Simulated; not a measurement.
```xyz
33
Lattice="4.4032 -4.4032 4.4032 -4.4032 4.4032 4.4032 -4.4032 -4.4032 -4.4032" Properties=species:S:1:pos:R:3 pbc="T T T"
Al   -2.1952    2.1936    4.3997
Al   -4.3969   -2.2096    2.1980
Al   -2.1953   -2.2096    4.4076
Al   -8.7264    0.0657    0.0700
Al   -6.5986    0.0000    2.1982
Al   -4.4048    2.1937    2.1982
Al    2.2078   -2.2095    4.3997
Al   -4.4704    0.0656    4.3260
Al   -2.1952   -0.0162    6.6013
Al   -4.3887   -2.2096   -2.2050
Al   -0.0674   -0.0816    4.4734
Al   -2.1954   -2.2096   -0.0118
Al   -2.1952   -4.4111    2.1980
Al    0.0063   -2.2095    2.1980
Al   -4.3232   -0.0815   -0.0771
Al   -2.1952   -0.0079    2.1980
N    -7.6805   -1.1041    1.1159
N    -5.5163   -1.1042    3.2802
N    -3.4119   -0.9930    5.3845
N    -5.4930   -3.2916   -3.2872
N    -3.4121   -3.4265   -0.9883
N    -5.3817    3.4103    3.4148
N     1.1026   -1.1275    5.5191
N    -1.1131   -3.2917    1.0926
N     1.1257   -3.3150    3.2802
N    -5.4930   -1.1273   -1.1229
N    -1.1132    1.0882    5.5192
N    -3.2775   -1.1274    1.0926
N    -3.2774   -3.2916    3.3033
N    -1.1131   -1.1275    3.3034
N    -5.3818    0.9770    0.9813
N    -3.3006    1.1114    3.2801
N    -6.5985    2.1932    2.1981
```

Spin-polarised.

The calculation used DFT PBE, scalar-relativistic, plane waves, PAW.

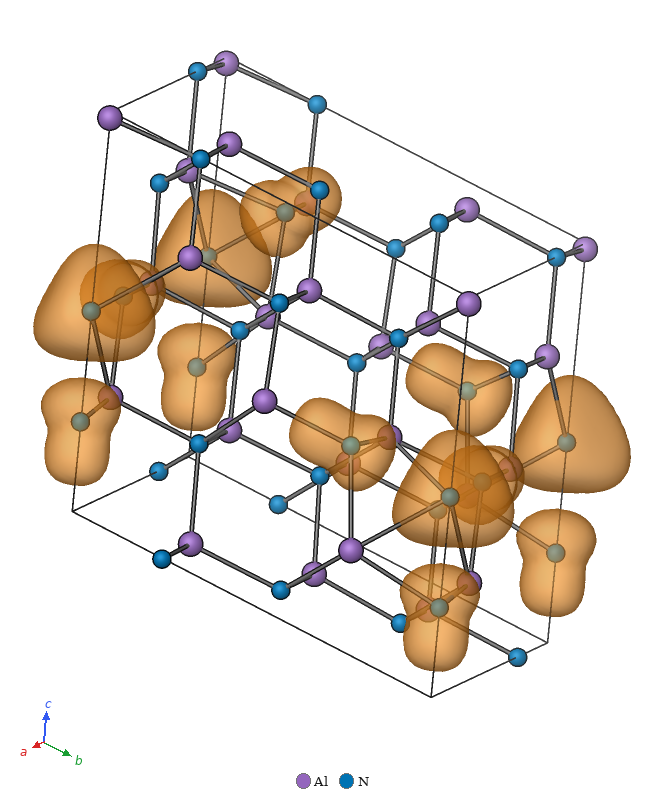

Al16N17 (cell with a defect). Isosurface of the spin density at +0.04 e/Å³ (orange), seen slightly off an axis. Sticks mark near contacts.

Core electrons are frozen (PAW), and the valence fields are smoothed inside the atomic spheres.

Describe the spin distribution.

Answer. The largest spin moments sit on N: +1.1 μB in one cell of 33 atoms, with smaller moments on other sites: N (up to +0.26 μB): with much of the spin spread outside that site. The cell of the calculation (33 atoms) carries 3.0 μB of net spin moment.

The PBE relaxation behind this (33 atoms in its input) took 68 s (wall time) on 4 threads of Intel Xeon Platinum 8259CL (Skylake/Cascade Lake), with a peak memory of 1.1 GiB. The command was `dft run input.yaml --threads 4 --pin off --max-ram 10240MiB --backend cpu --events-out ev --progress --plain --runs-dir out`. The host was shared with other jobs. The program was a development build.
